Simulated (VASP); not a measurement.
**A series of single points on Ta**

System: Ta (Fm-3m, 1 atom in the cell).
Method: Kohn-Sham DFT of a periodic cell, PBEsol, VASP PAW PBE potentials, recommended, no spin polarisation (VASP 6.6.1).

The 7 runs differ only in the geometry, by an even scaling of the cell at fixed fractional positions. The structure derives from an entry of the Crystallography Open Database.

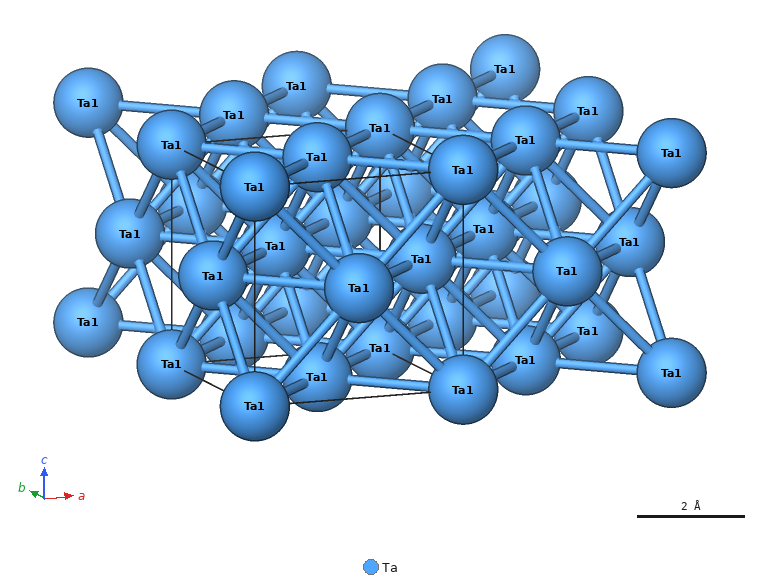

Figure 1. The structure of run 4 (ball-and-stick view of the cell 4 times as large as that of the calculation, set on its symmetry axes, repeated 2 × 2 × 1, seen slightly off an axis; atoms are numbered from 1 in the order of the input).

**INCAR of run 4**
```
SYSTEM = Ta
ALGO     = Normal         ! electronic algorithm
EDIFF    = 1E-7           ! SCF threshold, eV
ENCUT    = 520            ! plane-wave cutoff, eV
GGA      = PS             ! functional
ISIF     = 2              ! what is computed and relaxed
ISMEAR   = -1             ! smearing method
LASPH    = .TRUE.         ! aspherical terms in the spheres
LCHARG   = .FALSE.        ! write CHGCAR
LREAL    = .FALSE.        ! projectors in reciprocal space
LWAVE    = .FALSE.        ! write WAVECAR
NBANDS   = 12             ! bands
NELM     = 60             ! most SCF steps
PREC     = Accurate       ! precision mode
SIGMA    = 0.05           ! smearing width, eV
```

**KPOINTS of run 4**
```
k-points
0
G
  11 11 11
  0 0 0
```

**POSCAR of run 4**
```
Ta
1.0
    0.0000000000      2.1100000000      2.1100000000
    2.1100000000      0.0000000000      2.1100000000
    2.1100000000      2.1100000000      0.0000000000
Ta
1
Direct
    0.0000000000      0.0000000000      0.0000000000
```

Command:
```bash
cat potpaw_PBE.64/Ta_pv/POTCAR > POTCAR
mpirun -np 1 vasp_std > vasp.out
```

Run 2 differs from it as follows:
```diff
-    0.0000000000      2.1100000000      2.1100000000
-    2.1100000000      0.0000000000      2.1100000000
-    2.1100000000      2.1100000000      0.0000000000
+    0.0000000000      2.0814829907      2.0814829907
+    2.0814829907      0.0000000000      2.0814829907
+    2.0814829907      2.0814829907      0.0000000000
```

**Results, with one run withheld**

| run | volume per atom (Å³) | free energy per atom, from the lowest run given (meV) | pressure (GPa) |
| --- | --- | --- | --- |
| 1 | 17.661 | 11.77 | 6.95 |
| 2 | 18.036 | ? | ? |
| 3 | 18.412 | 0.00 | −1.75 |
| 4 | 18.788 | 8.53 | −5.55 |
| 5 | 19.164 | 25.55 | −9.00 |
| 6 | 19.539 | 50.33 | −12.15 |
| 7 | 19.915 | 82.14 | −15.01 |

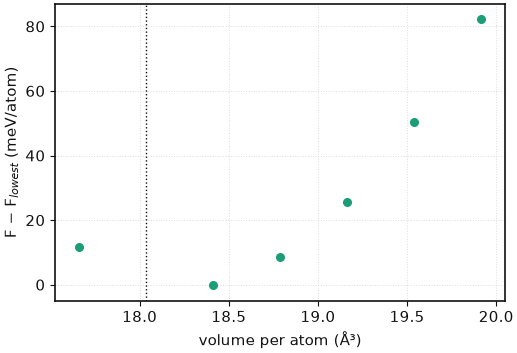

Figure 2. Free energy per atom of the runs given; the dotted line marks run 2.

What should run 2 give?

A cubic polynomial in V^(−2/3) (the Birch–Murnaghan form), fitted to the 6 runs given, misses them by at most 0.03 meV per atom. With x = V^(−2/3) − 0.14099 Å⁻², it reads F = 12.322 − 8117.1 x + 1.256e+06 x² − 2.0721e+06 x³ (meV per atom). At run 2 it gives 0.78 meV per atom, and the run itself gives 0.79. The slope of the fit gives a pressure −dF/dV of 2.45 GPa there, and the run prints 2.40 GPa. The fit has its minimum at 18.253 Å³ per atom, where V d²F/dV² gives 201 GPa: the bulk modulus at this level, since symmetry fixes the shape and the positions.

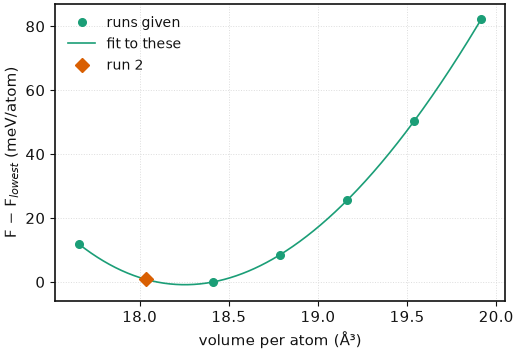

Figure 3. The fit and the withheld run.

**OSZICAR and lines of OUTCAR (run 2)**
```
N       E                     dE             d eps       ncg     rms          rms(c)
DAV:   1     0.620888523859E+02    0.62089E+02   -0.61164E+03  1344   0.871E+02
DAV:   2    -0.117979447344E+02   -0.73887E+02   -0.72071E+02  1520   0.247E+02
DAV:   3    -0.128125706118E+02   -0.10146E+01   -0.10001E+01  1600   0.273E+01
DAV:   4    -0.128154458738E+02   -0.28753E-02   -0.28750E-02  1472   0.162E+00
DAV:   5    -0.128154556623E+02   -0.97885E-05   -0.97887E-05  1656   0.904E-02    0.135E+01
DAV:   6    -0.124105813504E+02    0.40487E+00   -0.31075E-01  1588   0.594E+00    0.655E+00
DAV:   7    -0.122832348810E+02    0.12735E+00   -0.35954E-01  1560   0.545E+00    0.340E-01
DAV:   8    -0.122814531737E+02    0.17817E-02   -0.10040E-02  1456   0.936E-01    0.280E-01
DAV:   9    -0.122812163270E+02    0.23685E-03   -0.41092E-04  1588   0.195E-01    0.235E-02
DAV:  10    -0.122812141767E+02    0.21503E-05   -0.82087E-06  1484   0.285E-02    0.320E-03
DAV:  11    -0.122812142881E+02   -0.11135E-06   -0.16942E-07  1320   0.463E-03    0.394E-04
DAV:  12    -0.122812142229E+02    0.65176E-07   -0.83147E-09   768   0.869E-04
   1 F= -.12281214E+02 E0= -.12275381E+02  d E =-.116665E-01
[... from OUTCAR:]
  free energy    TOTEN  =       -12.28121422 eV
  energy without entropy =      -12.26954768  energy(sigma->0) =      -12.27538095
 E-fermi :   5.7381     XC(G=0): -12.7244     alpha+bet :-13.2806
  free  energy   TOTEN  =       -12.2812142229 eV
  energy  without entropy=      -12.2695476841  energy(sigma->0) =      -12.27538095
```

Notes: Spin–orbit coupling is left out, which matters for Ta.

Timing: 4 timed runs behind this (PBEsol equation of state) took 7.2 to 7.6 s of wall time each, on one MPI rank of Intel Xeon Platinum 8259CL (Skylake/Cascade Lake). The hosts were shared with other jobs, which can slow a run.
